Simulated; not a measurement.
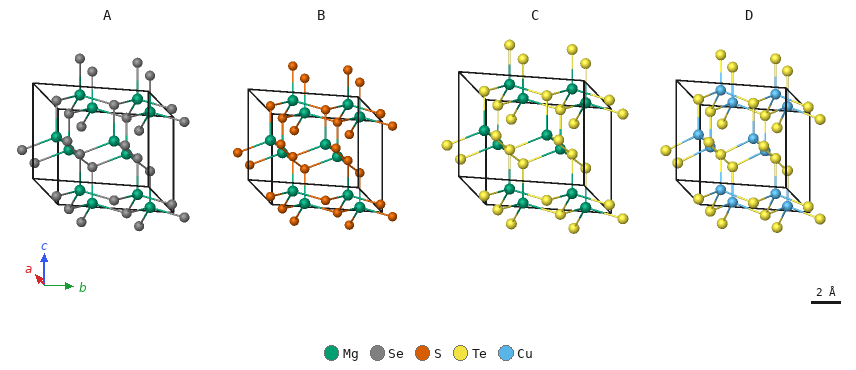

One structure type (space group P6_3mc for the parent) with different elements on its sites, each relaxed in cell and atoms to zero pressure (within 0.1 GPa). The picture is a ball-and-stick view of the cell of the calculation, repeated to show the pattern, seen from a free direction.

Computed with DFT r2SCAN, scalar-relativistic, plane waves, PAW. Settings: plane-wave cutoff 500 eV; occupations gaussian; no spin polarisation. The k-mesh is chosen for each cell (6×6×4, 12×12×6). Smearing widths differ between the runs.

Give the formulas, and rank the crystals by volume per atom, smallest first.

Answer. B = MgS (22.7 Å³), D = CuTe (24.8 Å³), A = MgSe (26.3 Å³), C = MgTe (33.8 Å³).

Timing: 4 of the runs behind this (r2SCAN cell relaxation; inputs of 4 atoms) needed 7.6 s to 2.3 min of wall time each, on one thread of Intel Xeon 6975P-C (Granite Rapids). The hosts were shared, so the times are rough. The program was a development build.
